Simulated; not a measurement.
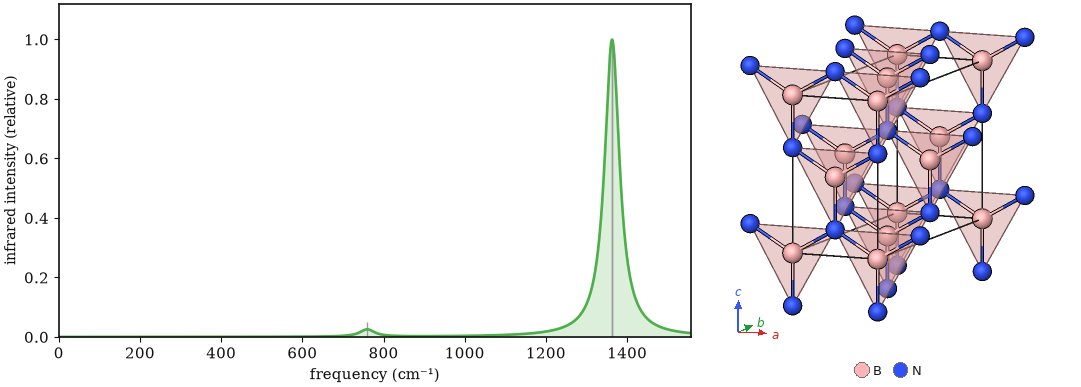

The picture above shows the infrared spectrum of the zone-centre phonons for BN, space group Fmm2 (No. 42). Lines are broadened by Lorentzians of 44 cm⁻¹ full width; the spectrum is scaled to its strongest line. These are zero-field (TO) frequencies; inactive modes don't show. The conventional cell is drawn beside the plot.

The given structure:
```
B N
1.0
     0.00000    3.56962    2.16780
     1.25244    0.00000    2.16780
     1.25244    3.56962    0.00000
B N
1 1
Direct
  0.00007 0.00007 0.99993
  0.66663 0.66663 0.33337
```

Method: infrared-active and silent optical phonons at the zone centre of an insulator with atoms at rest in the given cell, intensity summed over the level, zero macroscopic field, imaginary frequencies are negative; PAW. Level: PBEsol, no spin polarisation.

- wave cutoff: 420 eV
- k mesh: 12×12×12
- occupations: fixed
- pressure: 0 GPa

Q: Which are the strongest infrared lines?

A: The strongest infrared line is at 1363.0 cm⁻¹, followed by 1362.8 (100 % of it).
